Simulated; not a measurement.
# Run report: Nb4As8H, geometry relaxation (part 1 of 3)

- system: Nb4As8H (slab, 13 atoms in the cell)
- method: DFT PBEsol, scalar-relativistic, plane waves, PAW, no spin polarisation

The structure derives from an entry of the Crystallography Open Database. The input holds or restrains some coordinates. It belongs to a series of runs on one base structure; here: H put at a top As site.

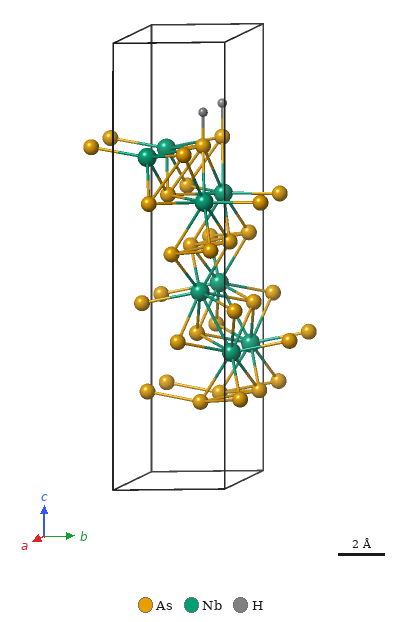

*The starting structure (ball-and-stick view of the 2 × 1 repeat of the cell, with the vacuum cut short, seen slightly off an axis; bonded neighbours outside the cell are drawn too). An atom can appear more than once, as a periodic image.*

## The input
```yaml
crystal:
  lattice:
    - [3.3614136302, 0.0, 0.0]
    - [-1.6807068151, 4.6665806838, 0.0]
    - [0.0, 0.0, 30.6760351336]
  atoms:
    - { symbol: As, position: [0.3339346666, 0.6678693332, 0.2770892641] }
    - { symbol: As, position: [0.074675299, 0.1493505979, 0.2895837578] }
    - { symbol: Nb, position: [0.4855068744, 0.9710137487, 0.3505418126] }
    - { symbol: As, position: [0.7695803228, 0.5391606456, 0.369838955] }
    - { symbol: As, position: [0.0476396083, 0.0952792166, 0.4176250932] }
    - { symbol: Nb, position: [0.3317130568, 0.6634261135, 0.4369222357] }
    - { symbol: As, position: [0.7390745614, 0.4786142639, 0.4969779647] }
    - { symbol: As, position: [0.4769015115, 0.9533595851, 0.511226258] }
    - { symbol: Nb, position: [0.8992989625, 0.7976477425, 0.5742140691] }
    - { symbol: As, position: [0.175228792, 0.3497210158, 0.5762781104] }
    - { symbol: As, position: [0.3469636315, 0.6927284653, 0.6487542775] }
    - { symbol: Nb, position: [0.6202537262, 0.2402714854, 0.6366796194] }
    - { symbol: H, position: [0.3469636315, 0.6927284653, 0.6976523829] }
basis:
  ecutwfc: 420
kpoints:
  mp_grid: { grid: [9, 6, 1] }
hamiltonian:
  xc: pbesol
scf:
  occupations: { method: gaussian, width: 0.1 }
output:
  forces: true
  eigenvalues: true
  write_density: true
  write_potential: true
  elf: true
  volumetric_format: npy
relax:
  adjacent_minimum: "off"
  f_tol: 0.03
  max_steps: 70
  constraints: [{ sites: [0, 1, 2, 3, 4, 5] }]
efield:
  axis: 3
  dipole_correction: true
  ramp_width: 0.04
```

Launched with:
```bash
dft run input.yaml --threads 4 --pin off --max-ram 10240MiB --backend cpu --events-out ev --progress --plain --runs-dir out
```

## Log
```
Engine: dft, x86_64-unknown-linux-gnu
Pseudopotentials: kind: paw
Pseudopotential: As, paw, valence charge 15, recommended cutoff 420 eV (normal), As.paw
Pseudopotential: Nb, paw, valence charge 13, recommended cutoff 420 eV (normal), Nb.paw
Pseudopotential: H, paw, valence charge 1, recommended cutoff 420 eV (normal), H.paw
Functional definition: PBEsol
  exchange = pbesol_x
  correlation = pbesol_c
Crystal: 13 atoms, lattice volume = 481.194 Å³
Basis set: ecut = 420 eV, 9489 PW (Γ), exchange–correlation on 48×72×432 points (8 copies of the dense FFT grid, shifted against one another)
Bands: 104, of which v1, the nominal top of the filled ones, is band 87 counted from 1 (86 counted from 0)
Symmetry: 1 space group operations
Space group: P1 (ITA 1), of the structure as read, at distance tolerance 7.8e-5 Å
k-points: 28 of 54 (time reversal used)
Non-local potential: As, projectors of the file, l = 0: 2, l = 1: 2, l = 2: 3, l = 3: 1
Non-local potential: Nb, projectors of the file, l = 0: 3, l = 1: 2, l = 2: 2, l = 3: 1
Non-local potential: H, projectors of the file, l = 0: 2, l = 1: 1
PAW form: soft (Blöchl's): semilocal exchange-correlation on the pseudo side does not see the compensation charge
PAW frozen core: As, regenerated for the run's functional, and the local potential with it (the file was generated under x = pbe(κ = 0.804, μ = 0.2195149727645171), c = pbe(β = 0.06672455060314922))
PAW frozen core: Nb, regenerated for the run's functional, and the local potential with it (the file was generated under x = pbe(κ = 0.804, μ = 0.2195149727645171), c = pbe(β = 0.06672455060314922))
PAW one-centre angular grid: As, 590 points (default); XC on 64 Gauss nodes
PAW one-centre angular grid: Nb, 590 points (default); XC on 64 Gauss nodes
PAW one-centre angular grid: H, 110 points (default); XC on 64 Gauss nodes
Initial density: superposition of atomic densities (neutral atoms: chi_scale 0, normalization atom), corrected by the library's trained network
Initial wavefunctions: pseudopotential atomic-orbital guess
Functional: x = pbesol(κ = 0.804, μ = 0.12345679012345678), c = pbesol(β = 0.046)
SCF iter   1: F=—  HF=-56504.266899 eV  |F-HF|=—  |Δ(HF+E_count)|=         —  Δρ=5.71e-3  dr2=3.39e0  ethr=1.77e-3  p=0.137 e·Å  D=5.14e-2 V/Å  ΔV_dip=-1.58 eV  dr2_dipole=2.00e0  V_vac-E_F(+/−)=3.93/5.51 eV  ⟨swp⟩=7.5  Hψ=11172  notcnv=0  defer=9
efield: sawtooth ramp at fractional position 0.9674 (placed from the atoms, in the widest stretch of the axis that holds none; the zero of the levels goes with the place), width 0.0400; the density the first Hamiltonian is built on has a dipole p = 0.137 e·Å; the dipole correction subtracts the counter field D = 5.14e-2 V/Å, which shifts the + side's vacuum level by -1.58 eV against the − side's; the planar-averaged density in the ramp window peaks in size at 3.6e-6 e/Å³
preconditioner: auto → LDOS  [metal: Δε(μ)=0.008 eV  Ē_g=7.403 eV  σ=0.100 eV  W_gap=0.05  n_scr=104 (ndim 8)  ℏωp=13.2 eV  f_vac=0.518  D(μ)=7.58/eV (n_scr^D=34)  β→1.0]
SCF iter   2: F=—  HF=-56504.223439 eV  |F-HF|=—  |Δ(HF+E_count)|=   4.35e-2  Δρ=1.89e-3  dr2=4.90e-2  ethr=1.77e-3  p=0.133 e·Å  D=5.02e-2 V/Å  ΔV_dip=-1.54 eV  dr2_dipole=6.76e-3  V_vac-E_F(+/−)=3.88/5.41 eV  ⟨swp⟩=1.5  Hψ=3383  notcnv=0  defer=147
SCF iter   3: F=—  HF=-56504.215474 eV  |F-HF|=—  |Δ(HF+E_count)|=   7.96e-3  Δρ=1.06e-3  dr2=2.40e-2  ethr=2.83e-5  p=0.140 e·Å  D=5.28e-2 V/Å  ΔV_dip=-1.62 eV  dr2_dipole=1.09e-3  V_vac-E_F(+/−)=3.83/5.45 eV  ⟨swp⟩=3.0  Hψ=5664  notcnv=0  defer=278
SCF iter   4: F=—  HF=-56504.211179 eV  |F-HF|=—  |Δ(HF+E_count)|=   4.29e-3  Δρ=2.07e-4  dr2=8.52e-4  ethr=1.39e-5  p=0.139 e·Å  D=5.24e-2 V/Å  ΔV_dip=-1.61 eV  dr2_dipole=9.33e-5  V_vac-E_F(+/−)=3.83/5.44 eV  ⟨swp⟩=2.0  Hψ=4927  notcnv=0  defer=278
SCF iter   5: F=—  HF=-56504.211438 eV  |F-HF|=—  |Δ(HF+E_count)|=   2.59e-4  Δρ=9.74e-5  dr2=1.66e-4  ethr=4.92e-7  p=0.140 e·Å  D=5.28e-2 V/Å  ΔV_dip=-1.62 eV  dr2_dipole=6.39e-7  V_vac-E_F(+/−)=3.82/5.44 eV  ⟨swp⟩=2.0  Hψ=3782  notcnv=0  defer=149
SCF iter   6: F=-56504.211434 eV  HF=-56504.211434 eV  |F-HF|=4.14e-8  |Δ(HF+E_count)|=   4.46e-6  Δρ=2.68e-5  dr2=7.44e-6  ethr=1.30e-8  p=0.141 e·Å  D=5.29e-2 V/Å  ΔV_dip=-1.62 eV  dr2_dipole=6.94e-8  V_vac-E_F(+/−)=3.82/5.44 eV  ⟨swp⟩=20.9  Hψ=32668  notcnv=0
SCF 1 converged in 6 iterations: F = -56504.211434 eV  dr2 = 7.44e-6
  Residual-converged pass: ⟨swp⟩=1.0  Hψ=3024  notcnv=0  max |occ|·‖R‖ = 7.1e-9 eV (tolerance 1.0e-8 eV)  dr2=7.44e-6  dr2_onsite=2.33e-7  max |Δocc| = 2.5e-11
  greatest PAW one-centre occupation: 0.999 electrons in one spin orbital (limit 2), on the As atom at site 9 (counted from 0), in its partial waves of l = 2
relax step   1: F+E_penalty+E_count = -56504.21143395 eV  Δ(F+E_penalty+E_count) = +0.000e0 eV  max|allowed force component| = 1.284e0 eV/Å  Δτ_max = 0.0000 Å  (6 SCF iters, dr2 threshold 2.25e-5 eV, accepted)
Initial density: handed on by an earlier stage of this run
Initial wavefunctions: those handed on with the density
iter 1 solved again at ethr=2.34e-4 eV; its pass at ethr=3.10e-3 eV (dr2=4.04e-1 eV) is discarded
SCF iter   1: F=—  HF=-56504.456655 eV  |F-HF|=—  |Δ(HF+E_count)|=         —  Δρ=7.02e-3  dr2=3.74e-1  ethr=2.34e-4  p=0.141 e·Å  D=5.29e-2 V/Å  ΔV_dip=-1.62 eV  dr2_dipole=2.95e-2  V_vac-E_F(+/−)=3.82/5.44 eV  ⟨swp⟩=1.6  Hψ=9390  notcnv=0  defer=163
efield: sawtooth ramp at fractional position 0.9674 (handed on by an earlier solve), width 0.0400; the density the first Hamiltonian is built on has a dipole p = 0.141 e·Å; the dipole correction subtracts the counter field D = 5.29e-2 V/Å, which shifts the + side's vacuum level by -1.62 eV against the − side's; the planar-averaged density in the ramp window peaks in size at 6.6e-7 e/Å³
preconditioner: auto → LDOS  [metal: Δε(μ)=0.006 eV  Ē_g=7.411 eV  σ=0.100 eV  W_gap=0.04  n_scr=104 (ndim 8)  ℏωp=13.2 eV  f_vac=0.517  D(μ)=5.90/eV (n_scr^D=28)  β→1.0]
SCF iter   2: F=—  HF=-56504.419997 eV  |F-HF|=—  |Δ(HF+E_count)|=   3.67e-2  Δρ=2.24e-3  dr2=3.94e-2  ethr=2.16e-4  p=0.132 e·Å  D=4.96e-2 V/Å  ΔV_dip=-1.52 eV  dr2_dipole=3.05e-5  V_vac-E_F(+/−)=3.93/5.45 eV  ⟨swp⟩=2.0  Hψ=3859  notcnv=0  defer=163
SCF iter   3: F=—  HF=-56504.413598 eV  |F-HF|=—  |Δ(HF+E_count)|=   6.40e-3  Δρ=9.21e-4  dr2=1.40e-2  ethr=2.28e-5  p=0.135 e·Å  D=5.09e-2 V/Å  ΔV_dip=-1.56 eV  dr2_dipole=7.79e-4  V_vac-E_F(+/−)=3.88/5.44 eV  ⟨swp⟩=3.0  Hψ=5926  notcnv=0  defer=206
SCF iter   4: F=—  HF=-56504.411626 eV  |F-HF|=—  |Δ(HF+E_count)|=   1.97e-3  Δρ=3.37e-4  dr2=1.70e-3  ethr=8.08e-6  p=0.136 e·Å  D=5.11e-2 V/Å  ΔV_dip=-1.57 eV  dr2_dipole=1.44e-4  V_vac-E_F(+/−)=3.88/5.45 eV  ⟨swp⟩=2.0  Hψ=4255  notcnv=0  defer=206
SCF iter   5: F=—  HF=-56504.411494 eV  |F-HF|=—  |Δ(HF+E_count)|=   1.32e-4  Δρ=1.25e-4  dr2=2.26e-4  ethr=9.85e-7  p=0.136 e·Å  D=5.10e-2 V/Å  ΔV_dip=-1.56 eV  dr2_dipole=1.00e-5  V_vac-E_F(+/−)=3.88/5.45 eV  ⟨swp⟩=2.1  Hψ=3752  notcnv=0  defer=206
SCF iter   6: F=-56504.411474 eV  HF=-56504.411485 eV  |F-HF|=1.11e-5  |Δ(HF+E_count)|=   9.48e-6  Δρ=4.25e-5  dr2=2.12e-5  ethr=5.78e-8  p=0.135 e·Å  D=5.09e-2 V/Å  ΔV_dip=-1.56 eV  dr2_dipole=1.60e-7  V_vac-E_F(+/−)=3.89/5.45 eV  ⟨swp⟩=21.0  Hψ=32984  notcnv=0
SCF 2 converged in 6 iterations: F = -56504.411474 eV  dr2 = 2.12e-5
  Residual-converged pass: ⟨swp⟩=1.1  Hψ=3026  notcnv=0  max |occ|·‖R‖ = 7.1e-9 eV (tolerance 1.0e-8 eV)  dr2=2.12e-5  dr2_onsite=1.52e-6  max |Δocc| = 1.2e-11
relax step   2: F+E_penalty+E_count = -56504.41147365 eV  Δ(F+E_penalty+E_count) = -2.000e-1 eV  max|allowed force component| = 6.469e-1 eV/Å  Δτ_max = 0.1948 Å  (6 SCF iters, dr2 threshold 1.00e-4 eV, accepted)
[... from here on the SCF iterations and repeated set-up lines of each step are left out, up to the last step ...]
SCF 3 converged in 6 iterations: F = -56504.493482 eV  dr2 = 1.03e-5
relax step   3: F+E_penalty+E_count = -56504.49348198 eV  Δ(F+E_penalty+E_count) = -8.201e-2 eV  max|allowed force component| = 1.755e-1 eV/Å  Δτ_max = 0.1939 Å  (6 SCF iters, dr2 threshold 2.62e-5 eV, accepted)
SCF 4 converged in 7 iterations: F = -56504.533641 eV  dr2 = 6.16e-7
relax step   4: F+E_penalty+E_count = -56504.53364087 eV  Δ(F+E_penalty+E_count) = -4.016e-2 eV  max|allowed force component| = 1.972e-1 eV/Å  Δτ_max = 0.1950 Å  (7 SCF iters, dr2 threshold 2.27e-6 eV, accepted)
SCF 5 converged in 7 iterations: F = -56504.583305 eV  dr2 = 8.24e-7
relax step   5: F+E_penalty+E_count = -56504.58330472 eV  Δ(F+E_penalty+E_count) = -4.966e-2 eV  max|allowed force component| = 2.037e-1 eV/Å  Δτ_max = 0.1952 Å  (7 SCF iters, dr2 threshold 2.86e-6 eV, accepted)
SCF 6 converged in 6 iterations: F = -56504.663008 eV  dr2 = 4.66e-6
relax step   6: F+E_penalty+E_count = -56504.66300793 eV  Δ(F+E_penalty+E_count) = -7.970e-2 eV  max|allowed force component| = 3.799e-1 eV/Å  Δτ_max = 0.1954 Å  (6 SCF iters, dr2 threshold 4.15e-5 eV, accepted)
SCF 7 converged in 5 iterations: F = -56504.787146 eV  dr2 = 6.37e-5
relax step   7: F+E_penalty+E_count = -56504.78714569 eV  Δ(F+E_penalty+E_count) = -1.241e-1 eV  max|allowed force component| = 5.913e-1 eV/Å  Δτ_max = 0.1950 Å  (5 SCF iters, dr2 threshold 1.00e-4 eV, accepted)
SCF 8 converged in 6 iterations: F = -56504.938448 eV  dr2 = 1.18e-5
relax step   8: F+E_penalty+E_count = -56504.93844846 eV  Δ(F+E_penalty+E_count) = -1.513e-1 eV  max|allowed force component| = 6.381e-1 eV/Å  Δτ_max = 0.1950 Å  (6 SCF iters, dr2 threshold 1.00e-4 eV, accepted)
SCF 9 converged in 6 iterations: F = -56505.040770 eV  dr2 = 4.21e-5
relax step   9: F+E_penalty+E_count = -56505.04077034 eV  Δ(F+E_penalty+E_count) = -1.023e-1 eV  max|allowed force component| = 7.125e-1 eV/Å  Δτ_max = 0.1938 Å  (6 SCF iters, dr2 threshold 1.00e-4 eV, accepted)
SCF 10 converged in 6 iterations: F = -56505.118213 eV  dr2 = 1.17e-5
relax step  10: F+E_penalty+E_count = -56505.11821274 eV  Δ(F+E_penalty+E_count) = -7.744e-2 eV  max|allowed force component| = 4.989e-1 eV/Å  Δτ_max = 0.2000 Å  (6 SCF iters, dr2 threshold 1.00e-4 eV, accepted)
SCF 11 converged in 6 iterations: F = -56505.187498 eV  dr2 = 9.43e-6
relax step  11: F+E_penalty+E_count = -56505.18749847 eV  Δ(F+E_penalty+E_count) = -6.929e-2 eV  max|allowed force component| = 2.211e-1 eV/Å  Δτ_max = 0.1928 Å  (6 SCF iters, dr2 threshold 1.00e-4 eV, accepted)
SCF 12 converged in 8 iterations: F = -56505.228170 eV  dr2 = 4.18e-8
relax step  12: F+E_penalty+E_count = -56505.22816970 eV  Δ(F+E_penalty+E_count) = -4.067e-2 eV  max|allowed force component| = 1.590e-1 eV/Å  Δτ_max = 0.1953 Å  (8 SCF iters, dr2 threshold 9.60e-6 eV, accepted)
SCF 13 converged in 7 iterations: F = -56505.258546 eV  dr2 = 2.23e-7
relax step  13: F+E_penalty+E_count = -56505.25854561 eV  Δ(F+E_penalty+E_count) = -3.038e-2 eV  max|allowed force component| = 1.483e-1 eV/Å  Δτ_max = 0.1949 Å  (7 SCF iters, dr2 threshold 4.96e-6 eV, accepted)
SCF 14 converged in 5 iterations: F = -56505.285973 eV  dr2 = 5.90e-6
relax step  14: F+E_penalty+E_count = -56505.28597312 eV  Δ(F+E_penalty+E_count) = -2.743e-2 eV  max|allowed force component| = 1.049e-1 eV/Å  Δτ_max = 0.1935 Å  (5 SCF iters, dr2 threshold 1.14e-5 eV, accepted)
SCF 15 converged in 6 iterations: F = -56505.307183 eV  dr2 = 1.63e-6
relax step  15: F+E_penalty+E_count = -56505.30718340 eV  Δ(F+E_penalty+E_count) = -2.121e-2 eV  max|allowed force component| = 8.820e-2 eV/Å  Δτ_max = 0.1948 Å  (6 SCF iters, dr2 threshold 5.51e-6 eV, accepted)
SCF 16 converged in 6 iterations: F = -56505.323008 eV  dr2 = 8.70e-7
relax step  16: F+E_penalty+E_count = -56505.32300786 eV  Δ(F+E_penalty+E_count) = -1.582e-2 eV  max|allowed force component| = 7.330e-2 eV/Å  Δτ_max = 0.1955 Å  (6 SCF iters, dr2 threshold 3.90e-6 eV, accepted)
SCF 17 converged in 6 iterations: F = -56505.333743 eV  dr2 = 9.42e-7
relax step  17: F+E_penalty+E_count = -56505.33374339 eV  Δ(F+E_penalty+E_count) = -1.074e-2 eV  max|allowed force component| = 6.181e-2 eV/Å  Δτ_max = 0.2000 Å  (6 SCF iters, dr2 threshold 3.71e-6 eV, accepted)
SCF 18 converged in 6 iterations: F = -56505.337818 eV  dr2 = 1.24e-6
relax step  18: F+E_penalty+E_count = -56505.33781806 eV  Δ(F+E_penalty+E_count) = -4.075e-3 eV  max|allowed force component| = 1.167e-1 eV/Å  Δτ_max = 0.1901 Å  (6 SCF iters, dr2 threshold 2.64e-6 eV, accepted)
SCF 19 converged in 5 iterations: F = -56505.341201 eV  dr2 = 4.49e-6
relax step  19: F+E_penalty+E_count = -56505.34120125 eV  Δ(F+E_penalty+E_count) = -3.383e-3 eV  max|allowed force component| = 1.036e-1 eV/Å  Δτ_max = 0.1948 Å  (5 SCF iters, dr2 threshold 9.68e-6 eV, accepted)
SCF 20 converged in 4 iterations: F = -56505.342446 eV  dr2 = 7.52e-6
relax step  20: F+E_penalty+E_count = -56505.34244641 eV  Δ(F+E_penalty+E_count) = -1.245e-3 eV  max|allowed force component| = 3.069e-2 eV/Å  Δτ_max = 0.0351 Å  (4 SCF iters, dr2 threshold 8.45e-6 eV, accepted)
SCF iter   1: F=—  HF=-56505.342568 eV  |F-HF|=—  |Δ(HF+E_count)|=         —  Δρ=3.57e-4  dr2=1.22e-3  ethr=5.28e-6  p=-0.035 e·Å  D=-1.30e-2 V/Å  ΔV_dip=0.40 eV  dr2_dipole=2.79e-4  V_vac-E_F(+/−)=5.85/5.45 eV  ⟨swp⟩=2.0  Hψ=4606  notcnv=0  defer=159
efield: sawtooth ramp at fractional position 0.9674 (handed on by an earlier solve), width 0.0400; the density the first Hamiltonian is built on has a dipole p = -0.035 e·Å; the dipole correction subtracts the counter field D = -1.30e-2 V/Å, which shifts the + side's vacuum level by +0.40 eV against the − side's; the planar-averaged density in the ramp window peaks in size at 1.3e-6 e/Å³
preconditioner: auto → LDOS  [metal: Δε(μ)=0.010 eV  Ē_g=7.400 eV  σ=0.100 eV  W_gap=0.05  n_scr=104 (ndim 8)  ℏωp=13.2 eV  f_vac=0.513  D(μ)=5.81/eV (n_scr^D=24)  β→1.0]
SCF iter   2: F=—  HF=-56505.342465 eV  |F-HF|=—  |Δ(HF+E_count)|=   1.03e-4  Δρ=1.52e-4  dr2=3.11e-4  ethr=7.04e-7  p=-0.035 e·Å  D=-1.30e-2 V/Å  ΔV_dip=0.40 eV  dr2_dipole=3.04e-6  V_vac-E_F(+/−)=5.85/5.45 eV  ⟨swp⟩=2.0  Hψ=4536  notcnv=0  defer=162
SCF iter   3: F=—  HF=-56505.342424 eV  |F-HF|=—  |Δ(HF+E_count)|=   4.15e-5  Δρ=6.18e-5  dr2=6.20e-5  ethr=1.79e-7  p=-0.034 e·Å  D=-1.29e-2 V/Å  ΔV_dip=0.40 eV  dr2_dipole=6.40e-8  V_vac-E_F(+/−)=5.85/5.45 eV  ⟨swp⟩=2.5  Hψ=3824  notcnv=0  defer=162
SCF iter   4: F=—  HF=-56505.342679 eV  |F-HF|=—  |Δ(HF+E_count)|=   2.55e-4  Δρ=1.15e-5  dr2=1.01e-6  ethr=3.58e-8  p=-0.034 e·Å  D=-1.29e-2 V/Å  ΔV_dip=0.40 eV  dr2_dipole=7.73e-8  V_vac-E_F(+/−)=5.85/5.45 eV  ⟨swp⟩=2.9  Hψ=4004  notcnv=0  defer=162
SCF iter   5: F=—  HF=-56505.342679 eV  |F-HF|=—  |Δ(HF+E_count)|=   3.53e-7  Δρ=3.92e-6  dr2=1.43e-7  ethr=5.78e-11  p=-0.034 e·Å  D=-1.29e-2 V/Å  ΔV_dip=0.40 eV  dr2_dipole=1.04e-9  V_vac-E_F(+/−)=5.85/5.45 eV  ⟨swp⟩=17.5  Hψ=28372  notcnv=0
SCF iter   6: F=-56505.342679 eV  HF=-56505.342679 eV  |F-HF|=3.09e-8  |Δ(HF+E_count)|=   1.39e-7  Δρ=1.29e-6  dr2=1.16e-8  ethr=5.78e-11  p=-0.034 e·Å  D=-1.29e-2 V/Å  ΔV_dip=0.40 eV  dr2_dipole=6.36e-11  V_vac-E_F(+/−)=5.85/5.45 eV  ⟨swp⟩=10.3  Hψ=18574  notcnv=0
SCF 21 converged in 6 iterations: F = -56505.342679 eV  dr2 = 1.16e-8
relax step  21: F+E_penalty+E_count = -56505.34267878 eV  Δ(F+E_penalty+E_count) = -2.324e-4 eV  max|allowed force component| = 6.425e-3 eV/Å  Δτ_max = 0.0076 Å  (6 SCF iters, accepted)
```

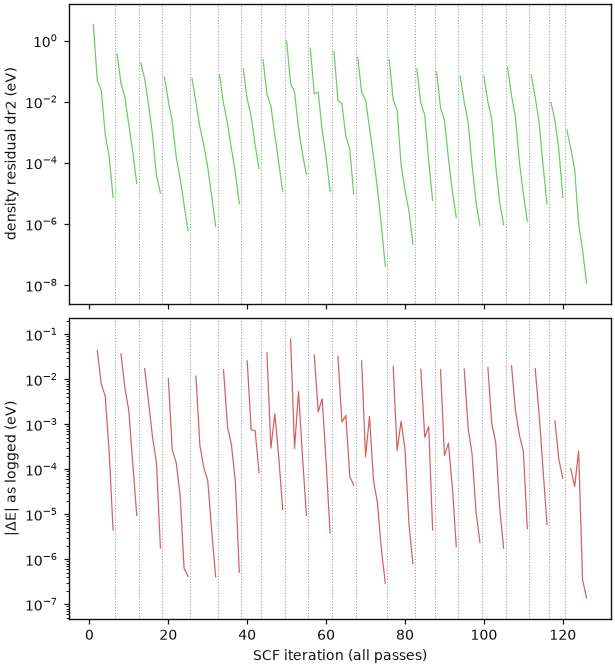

*Convergence of the self-consistent field: density residual dr2 and size of the energy change against the SCF iteration. The dotted lines part the SCF passes of the relaxation: geometry steps, rejected trials and re-solves on a re-selected basis.*

The 21 passes take 4 to 8 iterations each, 126 in all.

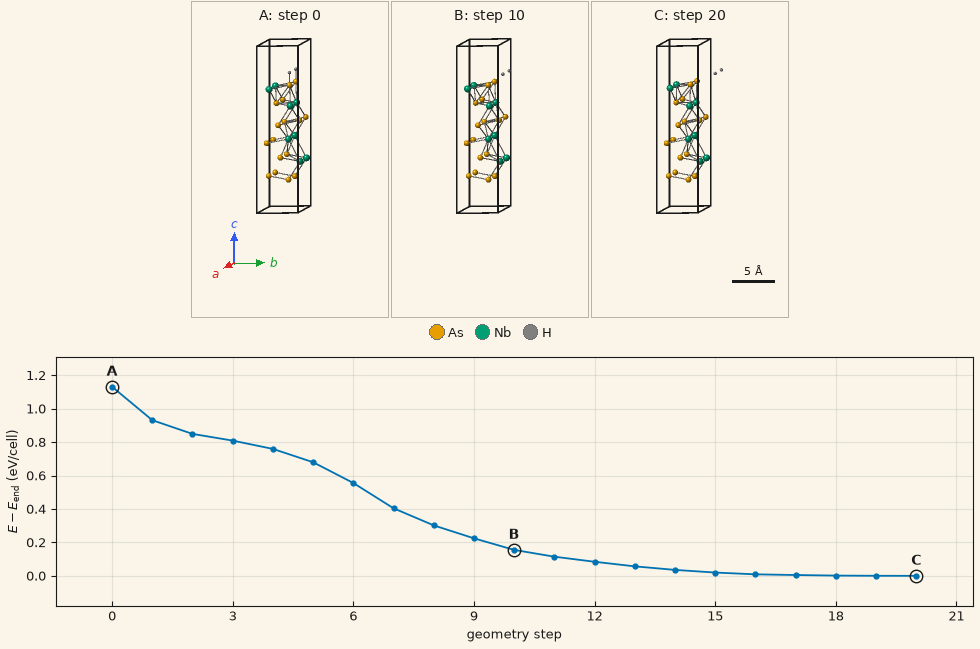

*Frames of the restrained relaxation (ball-and-stick view of the 2 × 1 repeat of the cell, with the vacuum cut short, seen slightly off an axis) above the curves, on which the letters mark them (the first geometry is step 0 here and step 1 in the log).*

Time and hardware: the PBEsol relaxation behind this (13 atoms in its input) needed 5.3 min (wall time) on 4 threads of AMD EPYC 9R45 (Zen 5), with a peak memory of 2.1 GiB. The host was shared, and the program was a development build.
